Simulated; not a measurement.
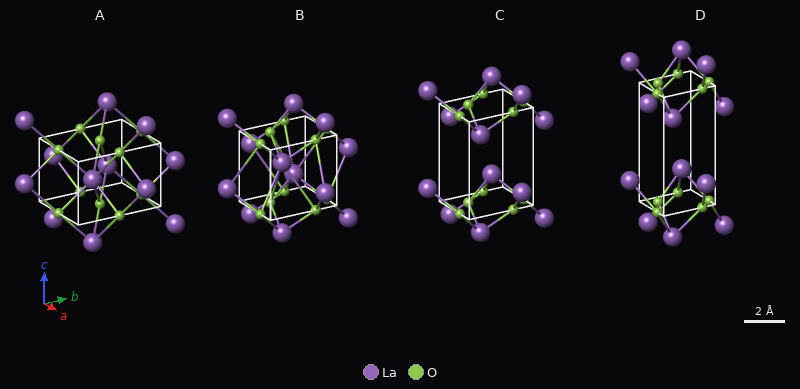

4 geometries from one relaxation of a crystal of La₂O₃ (set up in P321) (coarse preliminary run), in shuffled order. A ball-and-stick model of the cell of the calculation, seen slightly off an axis.

Theory: DFT PBEsol, scalar-relativistic, plane waves, PAW. Settings: plane-wave cutoff 420 eV; k-point mesh 6 × 6 × 4; occupations gaussian; smearing width 0.1 eV; no spin polarisation; cell and atoms relaxed; force threshold 0.05 eV/Å; at most 80 steps.

Q: Put them in the order of the run, from the start to the converged end.

A: D, C, B, A. They are steps 0, 7, 14, 30, at +2610 meV per atom, +1160 meV per atom, +1065 meV per atom relative to the last. Over 26 accepted moves (30 points after the start) the energy falls by 2610 meV per atom. Largest force component: 7.5 eV/Å at the start, 0.00058 eV/Å at the end. The pressure goes from 36.31 to 0.22 GPa. The line search rejected the trial step at point 11 of the run, counted from 0. The SCF was repeated 3 times at an unchanged geometry on a basis and grid sized afresh for the cell, which shifted the energy by 350 meV per atom at most. The largest moves relative to the cell, 1.57 Å, are those of O atoms. Largest moves by element: O 1.57 Å, La 0.81 Å. The drawn cell changes as follows: a = b 3.930 → 6.285 Å (+59.9 %), c 6.120 → 3.258 Å (−46.8 %); the volume changes by +36.2 %. Some distances before and after: O–O 1.702 → 5.443 Å, La–La 6.120 → 3.258 Å, La–O 4.829 → 2.439 Å, La–O 2.143 → 2.438 Å. New near contacts form: La–O (4.83 → 2.44 Å). Among the angles between lasting bonds that change: La–O–La 125.4° → 180.0°, O–La–O 74.7° → 80.2°. The space group (tolerance 0.01 Å) goes from P321 (No. 150) to P6/mmm (No. 191). The run took 43 s on 4 threads of Intel(R) Xeon(R) Platinum 8375C CPU @ 2.90GHz (Ice Lake), with other jobs on the host, peak memory 0.5 GiB.
